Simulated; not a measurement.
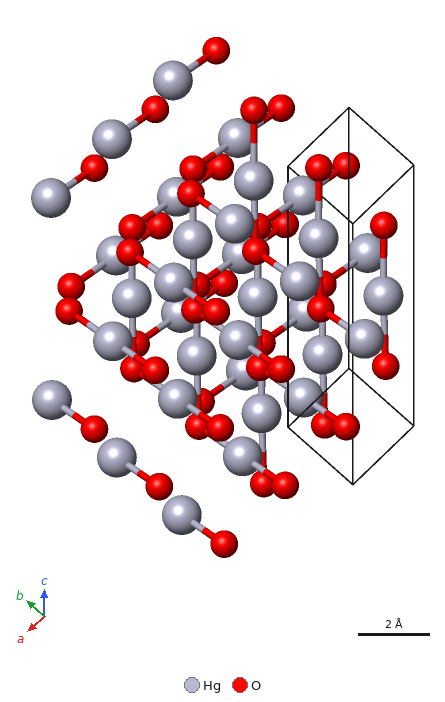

Fig. 1: The structure (ball-and-stick view of the cell of the calculation, repeated 3 × 3 × 1, seen at an oblique angle). An atom can appear more than once, as a periodic image. Near neighbours in the periodic cell (some may lie outside the picture): Hg has 2 O at 2.04 Å; O has 2 Hg at 2.04 Å.

HgO: band-structure calculation

The run: band-structure calculation of HgO (P3₁21, 6 atoms in the cell). Method and program: DFT, PBE, plane waves, PAW, no spin polarisation.

The structure derives from a Materials Project entry. The geometry comes from this level: r2scan-rvv10 (a point of a series of strains). Figures and captions count atoms from 1; the log counts them from 0 in places.

**Log**
```
scf.n_extra_bands = 5 over 39 filled bands (N_el = 78.0): the run solves 44 bands
Engine: dft, aarch64-unknown-linux-gnu
Pseudopotentials: kind: paw
Pseudopotential: Hg, paw, valence charge 20, recommended cutoff 420 eV (normal), Hg.paw
Pseudopotential: O, paw, valence charge 6, recommended cutoff 420 eV (normal), O.paw
Functional definition: PBE
  parameter kappa = 0.804
  parameter beta = 0.06672455060314922
  exchange = pbe_x(kappa = kappa, mu = beta*pi^2/3)
  correlation = pbe_c(beta = beta)
Crystal: 6 atoms, lattice volume = 96.343 Å³
Basis set: ecut = 420 eV, 1835 PW (Γ), exchange–correlation on 48×48×120 points (8 copies of the dense FFT grid, shifted against one another)
Bands: 44, of which v1, the nominal top of the filled ones, is band 39 counted from 1 (38 counted from 0)
Symmetry: 6 space group operations
Space group: P3121 (ITA 152), of the structure as read, at distance tolerance 4.6e-5 Å
k-points: 69 of 576 (time reversal used)
Non-local potential: Hg, projectors of the file, l = 0: 3, l = 1: 2, l = 2: 2, l = 3: 1
Non-local potential: O, projectors of the file, l = 0: 2, l = 1: 2, l = 2: 1
PAW form: soft (Blöchl's): semilocal exchange-correlation on the pseudo side does not see the compensation charge
PAW one-centre angular grid: Hg, 590 points (default); XC on 64 Gauss nodes
PAW one-centre angular grid: O, 110 points (default); XC on 64 Gauss nodes
Initial density: superposition of atomic densities (neutral atoms: chi_scale 0, normalization atom), corrected by the library's trained network
Initial wavefunctions: pseudopotential atomic-orbital guess
Functional: x = pbe(κ = 0.804, μ = 0.2195149727645171), c = pbe(β = 0.06672455060314922)
SCF iter   1: F=—  HF=-43136.918359 eV  |F-HF|=—  |Δ(HF+E_count)|=         —  Δρ=2.88e-3  dr2=2.12e-3  ethr=1.77e-3  ⟨swp⟩=6.3  Hψ=10625  notcnv=0
preconditioner: auto → Resta (q_TF=auto, 2.634 Å⁻¹)  ε∞=7.9  [insulator: Δε(μ)=1.352 eV  Ē_g=10.559 eV  σ=0.020 eV  W_gap=1.00  n_scr=36 (ndim 8)  ℏωp=27.8 eV  f_vac=0.017  D(μ)=0.00/eV (n_scr^D=0)  ε∞_Penn≈7.9]
SCF iter   2: F=—  HF=-43136.921778 eV  |F-HF|=—  |Δ(HF+E_count)|=   3.42e-3  Δρ=1.46e-3  dr2=5.71e-4  ethr=2.72e-6  ⟨swp⟩=2.7  Hψ=6275  notcnv=0  defer=8
SCF iter   3: F=—  HF=-43136.921998 eV  |F-HF|=—  |Δ(HF+E_count)|=   2.21e-4  Δρ=3.18e-4  dr2=7.27e-5  ethr=7.32e-7  ⟨swp⟩=2.0  Hψ=4830  notcnv=0  defer=8
SCF iter   4: F=—  HF=-43136.921973 eV  |F-HF|=—  |Δ(HF+E_count)|=   2.53e-5  Δρ=9.50e-5  dr2=5.83e-6  ethr=9.32e-8  ⟨swp⟩=2.0  Hψ=4820  notcnv=0  defer=8
SCF iter   5: F=—  HF=-43136.921975 eV  |F-HF|=—  |Δ(HF+E_count)|=   1.93e-6  Δρ=4.25e-5  dr2=1.06e-6  ethr=7.47e-9  ⟨swp⟩=2.0  Hψ=4310  notcnv=0  defer=8
SCF iter   6: F=-43136.921976 eV  HF=-43136.921976 eV  |F-HF|=3.31e-8  |Δ(HF+E_count)|=   9.00e-7  Δρ=5.78e-6  dr2=3.17e-8  ethr=1.28e-10  ⟨swp⟩=6.2  Hψ=12845  notcnv=0
SCF 1 converged in 6 iterations: F = -43136.921976 eV  dr2 = 3.17e-8
  greatest PAW one-centre occupation: 1.000 electrons in one spin orbital (limit 2), on the Hg atom at site 2 (counted from 0), in its partial waves of l = 0
```

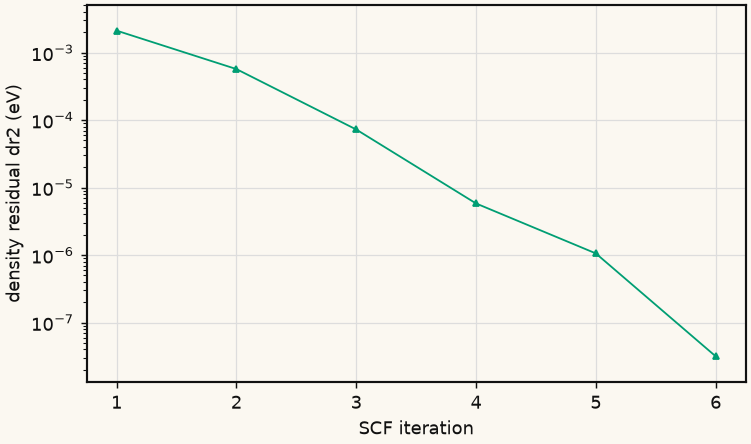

Fig. 2: Convergence of the self-consistent field: density residual dr2 against the SCF iteration. The residual falls at every step.

```
NSCF: frozen V_eff on 9 k-points
SCF converged after 6 iterations
Free energy (F): -43136.921976 eV
Harris-Foulkes:  -43136.921976 eV  (|F-HF|=3.31e-8)
Internal energy: -43136.921976 eV  (E = F + TS)
E sigma→0 (E₀):  -43136.921976 eV
Fermi energy:    11.541609 eV
--- Per-component energies (eV) ---
  E_band       = -1252.926697
  E_kinetic    = 2330.444036
  E_local      = -8881.370155  (includes V_loc(G=0)·N_el)
  E_nonlocal   = 365.409732
  E_hartree    = 3712.888062
  E_xc         = -880.107960
  E_vxc        = -1066.004812  (∫ρ·V_xc dr)
  E_paw        = -30305.381303  (= ΣΔE_a)
  E_vpaw       = -1427.201450  (= ΣTr[D̂ρ^β])
  E_aug_tail   = 0.010213  (compensation charges beyond the density's cutoff)
  E_ewald      = -9478.814601
  E_smearing   = -0.000000  (= −TS)
  E_closure    = 0.000000  (closes the sum)
  Σ components = -43136.921976   (vs F -43136.921976, Δ=0.00e0)
--- Forces (eV/Å), atoms counted from 1 ---
  atom   1  Hg     0.01118492     0.01937286     0.00000000
  atom   2  Hg     0.01118492    -0.01937286    -0.00000000
  atom   3  Hg    -0.02236985     0.00000000     0.00000000
  atom   4  O     -0.07318758    -0.12676460     0.00000000
  atom   5  O     -0.07318758     0.12676460     0.00000000
  atom   6  O      0.14637515    -0.00000000    -0.00000000
  max |Σ_I F_I| component: 8.67e-17 eV/Å
--- Stress (GPa, compression-positive) ---
        5.761957       0.000000       0.000000
       -0.000000       5.761957      -0.000000
        0.000000      -0.000000       6.403715
  P = ⅓ Tr σ = 5.9759 GPa (59.759 kbar)
--- Band table (eV; the first three rows and the last of 69) ---
  k-point 0: bands = ["-102.4893", "-102.4890", "-102.4890", "-51.1078", "-51.1078", "-51.0974", "-50.9180", "-50.9164", "-50.9164", "-50.8691", "-50.8691", "-50.8661", "-6.9564", "-6.2753", "-6.2753", "3.8085", "3.8085", "4.3210", "4.4516", "4.4516", "4.9489", "5.2498", "5.4233", "5.4233", "5.6319", "5.6319", "5.8025", "5.8025", "5.8280", "6.0370", "7.3495", "7.3495", "8.5590", "8.7951", "9.1461", "9.1461", "10.3793", "10.6933", "10.6933", "12.2141", "14.3463", "14.3463", "18.0292", "18.0292"]
  k-point 1: bands = ["-102.4892", "-102.4891", "-102.4889", "-51.1104", "-51.1043", "-51.0983", "-50.9179", "-50.9169", "-50.9160", "-50.8699", "-50.8681", "-50.8664", "-6.9009", "-6.5183", "-6.0844", "3.3584", "4.1992", "4.2759", "4.5576", "4.6466", "5.0579", "5.2195", "5.3068", "5.4325", "5.5831", "5.6427", "5.7052", "5.7982", "5.9063", "6.0247", "7.1132", "7.6416", "7.7944", "9.2287", "9.2352", "9.3697", "10.4266", "10.4669", "10.8056", "12.3770", "13.6107", "14.8482", "16.9993", "19.5831"]
  k-point 2: bands = ["-102.4892", "-102.4892", "-102.4889", "-51.1113", "-51.1008", "-51.1008", "-50.9175", "-50.9175", "-50.9159", "-50.8701", "-50.8671", "-50.8671", "-6.7444", "-6.7444", "-6.0113", "3.1904", "4.2215", "4.2215", "4.8071", "5.0256", "5.0256", "5.1741", "5.2758", "5.2758", "5.5460", "5.6801", "5.7122", "5.7122", "5.9802", "5.9802", "7.1986", "7.1986", "7.7722", "9.3248", "9.4239", "9.4239", "10.3328", "10.6824", "10.6824", "12.8717", "12.8717", "15.0081", "16.6514", "21.4153"]
  k-point 68: bands = ["-102.4890", "-102.4890", "-102.4888", "-51.1127", "-51.1027", "-51.1027", "-50.9217", "-50.9217", "-50.9203", "-50.8713", "-50.8696", "-50.8696", "-6.4610", "-6.4610", "-6.0127", "3.5004", "4.2807", "4.2807", "4.8996", "4.9665", "4.9665", "5.1463", "5.3311", "5.3311", "5.7880", "5.8817", "5.9471", "5.9471", "6.0761", "6.0761", "7.9899", "8.0279", "8.0279", "8.8084", "8.8084", "8.9667", "9.4809", "9.4809", "10.7316", "15.4299", "15.4299", "15.6697", "16.7105", "16.7105"]
```

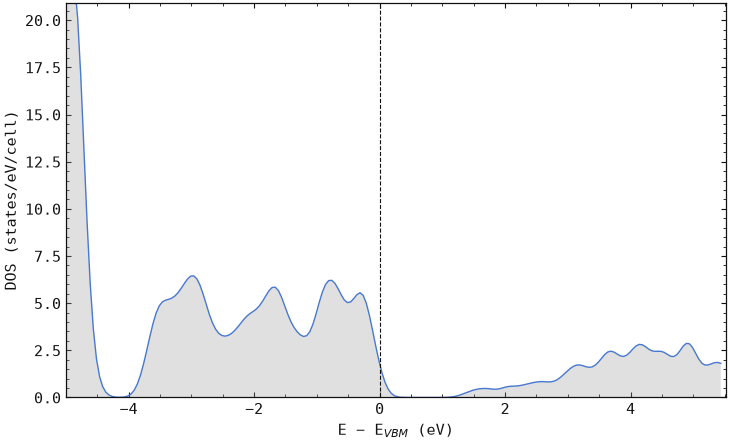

Fig. 3: Density of states (the curve is built from the levels of the k mesh with Gaussians 0.3 eV wide, which also blur the band edges), with energies from the valence-band top. There is a gap of 1.36 eV on the k-point mesh. Small ripples come from the finite k-point mesh.

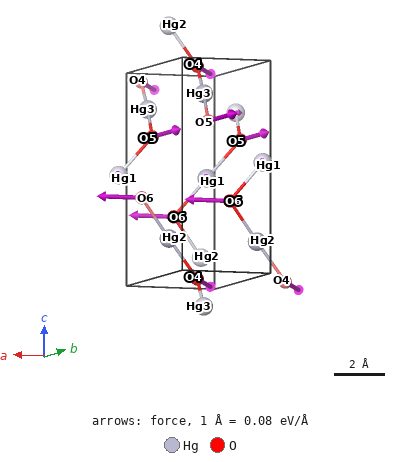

Fig. 4: Forces on the atoms as pink arrows (ball-and-stick view of the cell of the calculation, seen at an oblique angle; neighbours outside the cell are drawn fainter; atoms are numbered from 1 in the order of the input). The largest act on all 3 O atoms (0.15 eV/Å). The geometry is not a stationary point of this energy.

The run was set up as follows.

**The input**
```yaml
crystal:
  lattice:
    - [3.5669900065, 0.0, 0.0]
    - [-1.7834950032, 3.0891039607, 0.0]
    - [0.0, 0.0, 8.743496139]
  atoms:
    - { symbol: Hg, position: [0.2415319535, 0.2415319535, 0.5] }
    - { symbol: Hg, position: [0.0, 0.7584680465, 0.1666666667] }
    - { symbol: Hg, position: [0.7584680465, 0.0, 0.8333333333] }
    - { symbol: O, position: [0.537966463, 0.537966463, 0.0] }
    - { symbol: O, position: [0.0, 0.462033537, 0.6666666667] }
    - { symbol: O, position: [0.462033537, 0.0, 0.3333333333] }
kpoints:
  mp_grid: { grid: [12, 12, 4] }
  band_path:
    path:
      - [0.0, 0.0, 0.0]
      - [0.5, 0.0, 0.0]
      - [0.3333333333, 0.3333333333, 0.0]
      - [0.0, 0.0, 0.5]
      - [0.5, 0.0, 0.5]
      - [0.3333333333, 0.3333333333, 0.5]
      - [0.0, 0.0, 0.1]
      - [0.0, 0.203125, -0.395833]
      - [-0.072917, 0.026042, 0.0]
    npoints: 1
hamiltonian:
  xc: pbe
scf:
  occupations: { method: fermi_dirac, width: 0.02 }
  n_extra_bands: 5
output:
  forces: true
  stress: true
  eigenvalues: true
```

Launched with:
```bash
dft run input.yaml --threads 4 --pin off --max-ram 4608MiB --backend cpu --events-out ev --progress --plain --runs-dir out
```

**Key numbers**

| quantity | value |
| --- | --- |
| outcome | converged |
| space group (tolerance 0.01 Å) | P3₁21 (152) |
| electrons treated | 78 |
| free energy | −43136.9220 eV |
| Fermi energy | 11.542 eV |
| gap on the k-point mesh | 1.36 eV |
| pressure | 5.98 GPa |
| largest force (length of the vector) | 0.146 eV/Å |
| hardware | 4 threads of Arm Neoverse V1, 24 GiB of memory available, shared host |
| wall time | 8.6 s (CPU time 32 s) |
| peak memory | 0.49 GiB |

**Notes**

Spin–orbit coupling is left out, which matters for Hg. The cell is under a pressure of 6.0 GPa at this level, so it is not at its volume of zero pressure.
